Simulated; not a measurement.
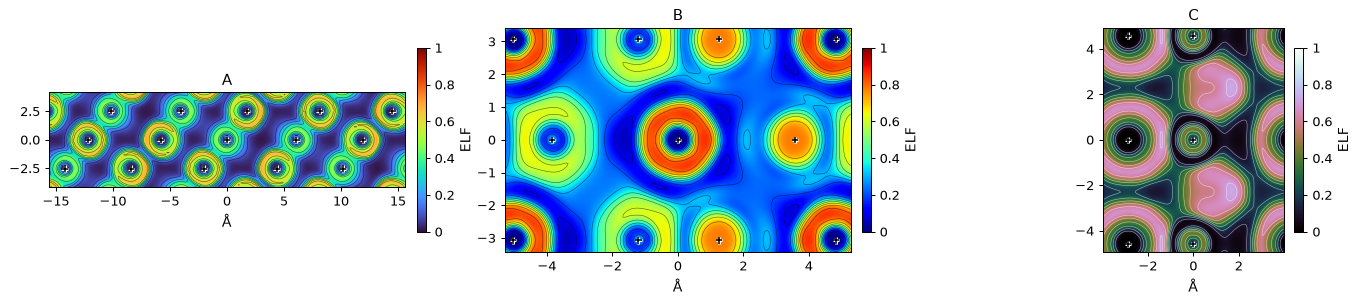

The electron localisation function of 3 systems, each on a plane through atoms (crosses mark nuclei in the plane).

These are results of DFT LDA, plane waves, PAW, not measurements.

System 1: LaAs2Rh2, the (110) plane of the conventional cell. Space group P4/nmm; a structure from a database of computed crystals, not necessarily the ambient phase; computed without spin polarisation.

System 2: Mg3Sb2, the (11̄0) plane of the conventional cell. Space group P-3m1.

```
Mg Sb
1.0
     4.58200    0.00000    0.00000
    -2.29100    3.96813    0.00000
     0.00000    0.00000    7.24400
Mg Sb
3 2
Direct
  0.33333 0.66667 0.63000
  0.66667 0.33333 0.37000
  0.00000 0.00000 0.00000
  0.33333 0.66667 0.23500
  0.66667 0.33333 0.76500
```

System 3: Bi2Te3, the (110) plane of the conventional cell. Space group R-3m.

```
CELL_PARAMETERS angstrom
4.38600 0.00000 0.00000
-2.19300 3.79839 0.00000
0.00000 0.00000 30.49700
ATOMIC_POSITIONS crystal
Bi 0.33333 0.66667 0.06667
Bi 0.00000 0.00000 0.40000
Bi 0.66667 0.33333 0.73333
Bi 0.33333 0.66667 0.26667
Bi 0.00000 0.00000 0.60000
Bi 0.66667 0.33333 0.93333
Te 0.00000 0.00000 0.00000
Te 0.66667 0.33333 0.33333
Te 0.33333 0.66667 0.66667
Te 0.00000 0.00000 0.20950
Te 0.66667 0.33333 0.54283
Te 0.33333 0.66667 0.87617
Te 0.66667 0.33333 0.12383
Te 0.33333 0.66667 0.45717
Te 0.00000 0.00000 0.79050
```

### Match each panel to its system.

Panel A is system 3, Bi2Te3: the plane holds Bi and Te. Bi–Te (3.07 Å): the ELF peaks at about 0.65 in the valence shell of Te, 1.3 Å from its nucleus, and drops to about 0.35 between the two atoms. Panel B is system 1, LaAs2Rh2: the plane holds La, As and Rh. As–Rh (2.46 Å): the ELF is about 0.35 at the midpoint. Panel C is system 2, Mg3Sb2: the plane holds Mg and Sb. Mg–Sb (2.86 Å): the ELF peaks at about 0.70 in the valence shell of Sb, 1.5 Å from its nucleus, and is about 0.70 at the midpoint.

Run times: 3 timed runs behind this (inputs of 5 to 10 atoms) took 7.1 to 50 s of wall time each, on one thread of various AMD EPYC, Arm Neoverse and Intel Xeon processors. The hosts were shared, and the program was a development build.
